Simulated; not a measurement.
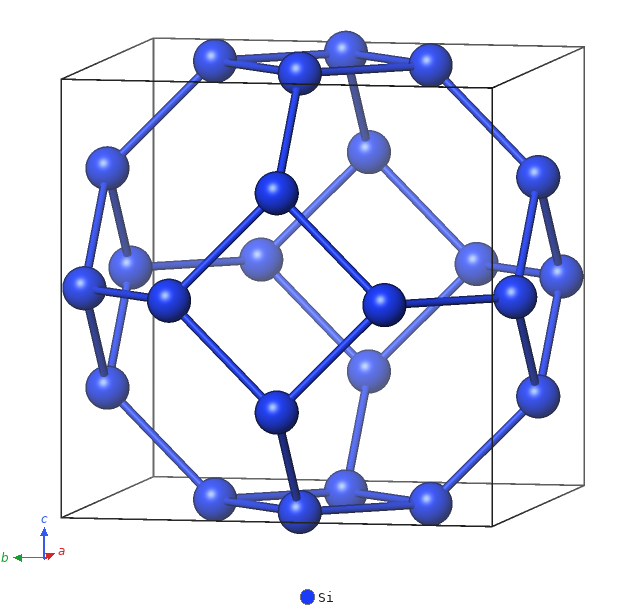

Structure drawing (ball-and-stick), viewed from a general direction. The frame is the conventional unit cell; atoms at its boundary are shown with their periodic copies.

Cell parameters: a = 6.733 Å, b = 6.733 Å, c = 6.733 Å, α = 90.00°, β = 90.00°, γ = 90.00°.

Q: How many atoms belong to the cell?

A: 12 (silicon), counting shared atoms by their share.

Q: Which space group does it belong to?

A: Im-3m (No. 229), with Si on 12d.

Q: Describe the bonded network.

A: The bonds build a three-dimensional framework.

The structure comes from a structure listed in the Materials Project. The geometry was optimised with the program, DFT PBE, scalar-relativistic, plane waves, PAW.

The PBE cell relaxation behind this (6 atoms in its input) took 7.4 s of wall time on one thread (processor not recorded). The program was a development build.
